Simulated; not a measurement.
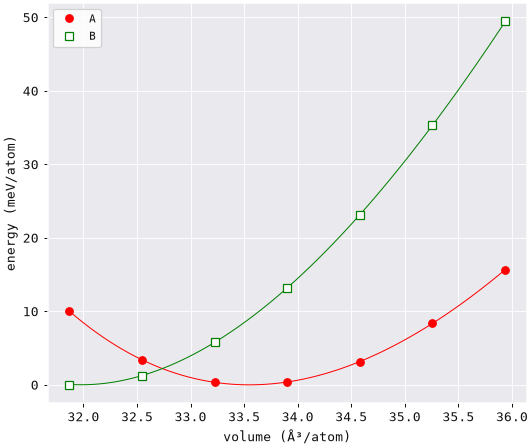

The figure compares two calculations of the energy against volume, each curve from its own zero. The first is for AgI, space group F-43m (No. 216).

The cell holds 2 atoms.

Method: plane-wave DFT, no spin polarisation; energies at scaled volumes of the given cell, shape and fractions fixed, counted from the fit's minimum, third-order Birch-Murnaghan fit. Level: LDA.

k mesh 7×7×7; occupations Fermi–Dirac; smearing width 0.05 eV; potentials built-in PAW; wave cutoff 420 eV; density cutoff 1680 eV.

In the second, the level changes from LDA to PBEsol. The second calculation uses k mesh 7×7×7.

Which of A and B is the second calculation, and what did the change do?

Answer. A. The equilibrium volume rises from 31.98 to 33.55 Å³/atom (+4.9 %) and the bulk modulus falls from 41.3 to 34.2 GPa (−17 %).

For LDA, limits of the calculation: the fit and the printed pressures may not fully agree, or the minimum may lie near the end of the range.

V0 and the bulk modulus come from third-order Birch–Murnaghan fits.

Timing: 16 timed runs behind this (inputs of 2 atoms) took 3.7 to 51 s of wall time each (median 5.9 s), on 2 threads of Intel Xeon at 2.5 GHz (Skylake/Cascade Lake). The hosts were shared with other jobs. The program was a development build.
